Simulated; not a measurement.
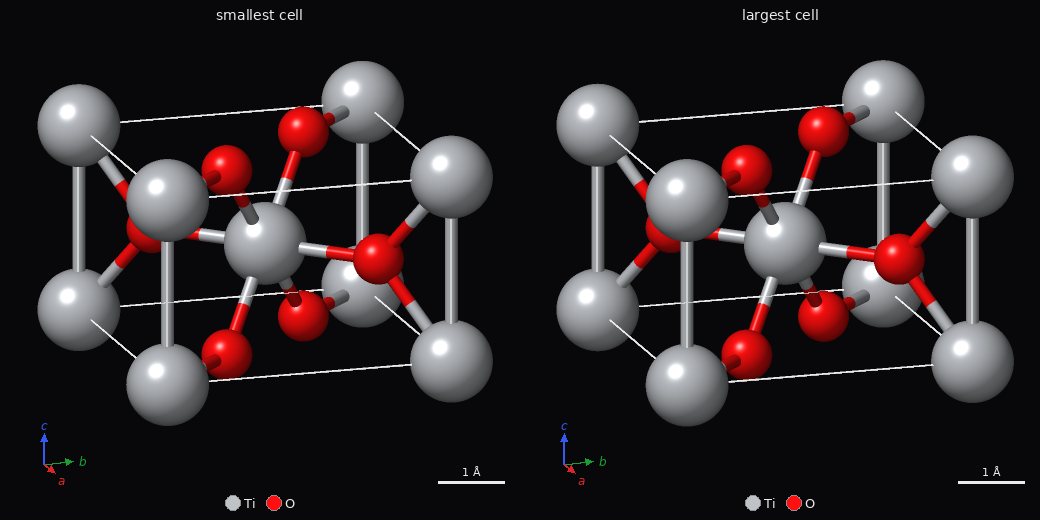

TiO2, rutile, space group P4₂/mnm (No. 136), relaxed (cell and atoms, zero pressure) with four choices of dispersion term on top of PBEsol; the smallest and the largest of the relaxed conventional cells are drawn to one scale (sticks follow a distance rule). The start was a structure listed in the Materials Project.

Alike in all runs: unnamed code; functional PBEsol; potentials built-in PAW; cutoff 420 eV; k mesh 6 × 6 × 9 on the run's cell of 6 atoms; occupations fermi-dirac, width 0.05 eV; no spin polarisation; no spin-orbit coupling.

| level | volume (Å³/atom) | a (Å) | c (Å) | gap (eV) |
| --- | --- | --- | --- | --- |
| none | 10.33 | 4.591 | 2.939 | 1.87 |
| D3(BJ) | ? | ? | ? | ? |
| D3(BJ)-ATM | 10.20 | 4.569 | 2.932 | 1.88 |
| D4 | 10.22 | 4.572 | 2.934 | 1.88 |

Fill in the row of D3(BJ).

Volume 10.17 Å³/atom; a 4.564 Å; c 2.930 Å; gap 1.88 eV. That is the smallest volume of all.

Order the levels by the relaxed volume, smallest first.

D3(BJ) (10.17 Å³/atom), D3(BJ)-ATM (10.20 Å³/atom), D4 (10.22 Å³/atom), none (10.33 Å³/atom). Rows within a few tenths of a per cent can't be told apart.

Gaps are the least found among the computed k-points; where the band edges lie elsewhere, the true gap is smaller, at times by an eV.

Caveat: the plane-wave basis is chosen anew once the cell has moved, so the energies of steps on either side of that aren't comparable; semilocal functionals give gaps below the measured ones.

Cost: 4 timed runs behind this (inputs of 6 atoms) needed 37 to 50 s of wall time each, on one thread of Intel Xeon at 2.3 GHz. Of these: PBEsol+D3(BJ) cell relaxation, 37 s; PBEsol cell relaxation, 44 s; PBEsol+D4 cell relaxation, 50 s. Launch command: `dft run input.yaml --threads 1 --pin off --max-ram 3584MiB --backend cpu --events-out ev --progress --plain --runs-dir out`. This isn't a like-for-like benchmark. The hosts were shared with other jobs. The program was a development build.
